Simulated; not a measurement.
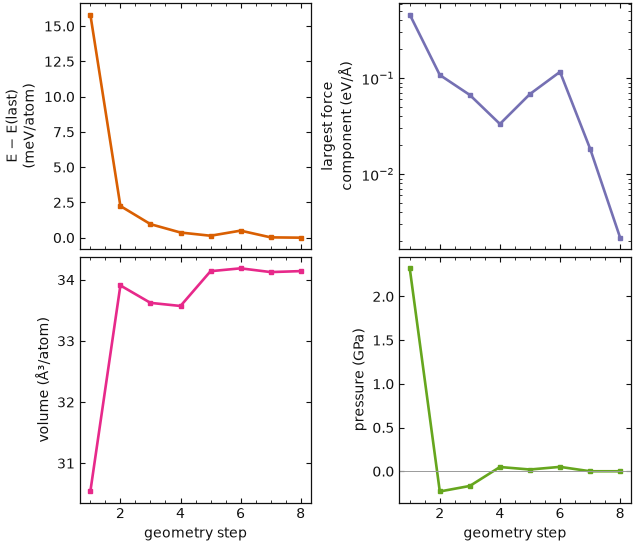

History of a geometry optimisation. The run: SbI3Cl8 (P-1, 12 atoms in the cell), by DFT, PAW plane waves, r2SCAN; cutoff 500 eV, 3×3×3 k-mesh, Fermi–Dirac smearing of 0.1 eV. Atoms and cell relax. A closing SCF on a freshly chosen basis isn't drawn.

The optimisation met its thresholds at geometry 8, counting the start as the first. The energy fell by about 16 meV/atom from the first step to the last. Step 6 went uphill and was rejected by the line search. The largest force component goes from about 0.46 eV/Å at the start to 2.2 × 10⁻³ eV/Å at the end. The volume grows from 30.5 to 34.1 Å³ per atom (+12 %), as the pressure goes from 2.3 GPa to about 0 GPa.

Run time: the run behind this (12 atoms in its input) needed 12 min on 2 threads of Arm Neoverse N1. The host was shared, and the program was a development build.
